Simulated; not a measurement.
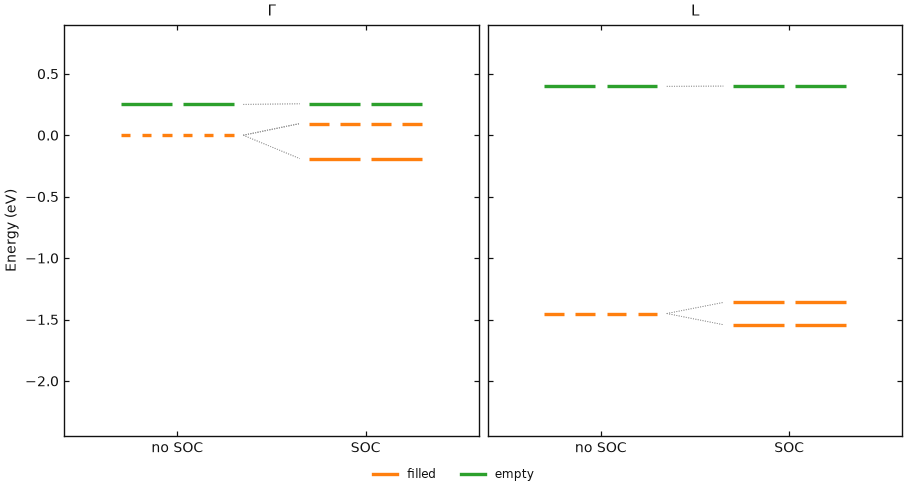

Levels at Γ and L, each bar one state with spin counted. Zero is the valence top without spin-orbit coupling, and the two sets are aligned on the mean of the six top valence states at Γ.

System: diamond-type Ge, space group Fd-3m (No. 227), 2 atoms in the primitive cell, volume scaled by a factor 1.02; cubic a = 5.695 Å. Run without spin-orbit coupling: r2SCAN, built-in PAW, 8×8×8 k mesh, 500 eV cutoff, Fermi-Dirac smearing of 0.05 eV. Run with it: r2SCAN, built-in PAW, 8×8×8 k mesh, 500 eV cutoff, Fermi-Dirac smearing of 0.05 eV. Neither carries moments.

How does spin-orbit coupling split the valence top at Γ?

The threefold valence top at Γ (six states with spin) splits into a fourfold level on top and a twofold one 0.28 eV below it, the split-off level.

What happens to the direct gaps?

The vertical gap goes from 0.25 to 0.16 eV at Γ and from 1.85 to 1.76 eV at L. A third of the splitting is 0.09 eV, which accounts for the change at Γ: the fourfold level rises by about that much.

And the smallest gap over all k points computed?

It narrows from 0.25 eV (valence top at Γ, conduction bottom at Γ) to 0.16 eV.

The PAW data sets were made with another functional. Measured Ge has an indirect gap, with the conduction bottom at L. LDA, GGA and most meta-GGA functionals understate gaps.

Wall times with 2 atoms in the input: r2SCAN single point, 1.8 s on 2 threads of Arm Neoverse V1; r2SCAN single point with spin-orbit coupling, 9.1 s on 2 threads of Arm Neoverse V2. Launch command: `dft run input.yaml --threads 2 --pin off --max-ram 5120MiB --backend cpu --events-out ev --progress --plain --runs-dir out`. The times give a sense of scale, and aren't a controlled comparison. The hosts were shared, and the program was a development build.
